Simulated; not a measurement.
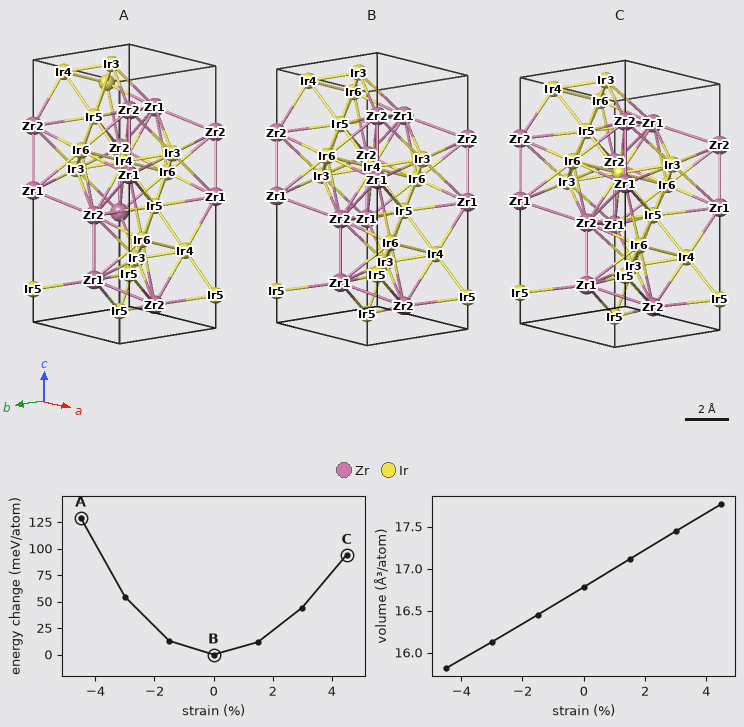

Members of a series of calculations on crystalline ZrIr₂ (set up in Fd-3m), marked on the first curve. Style: ball-and-stick. Shown: the conventional cell (3 times the calculation's cell), from a free direction. Lengths and directions refer to the drawn axes.

Method: DFT r2SCAN, scalar-relativistic, plane waves, PAW. Set-up: plane-wave cutoff 500 eV; k-point mesh 8 × 8 × 8; occupations gaussian; smearing width 0.1 eV; no spin polarisation.

Question: Describe the series.

Answer: Biaxial strain in the a–b plane, c and atoms relaxed. A (strain −4.5 %): energy change 129 meV/atom, volume 15.81 Å³ per atom. B (strain 0.0 %): energy change 0.0 meV/atom, volume 16.78 Å³ per atom. C (strain 4.5 %): energy change 93.9 meV/atom, volume 17.77 Å³ per atom. The rest compares A with C. The drawn cell changes as follows: a = b 4.987 → 5.457 Å (+9.4 %), c 13.218 → 12.403 Å (−6.2 %); the volume changes by +12.4 %. Among the bonded contacts that change: Ir–Zr 2.936 → 3.189 Å, Ir–Ir 2.493 → 2.728 Å, Zr–Zr 3.099 → 3.302 Å.

Wall times with 6 atoms in the input, where recorded: r2SCAN single point, 17 s; r2SCAN cell relaxation (6 runs), 2.7 to 4.8 min each. They ran on one thread of Intel Xeon Platinum 8259CL (Skylake/Cascade Lake). The times give a sense of scale, and aren't a controlled comparison. The hosts were shared with other jobs. The program was a development build.
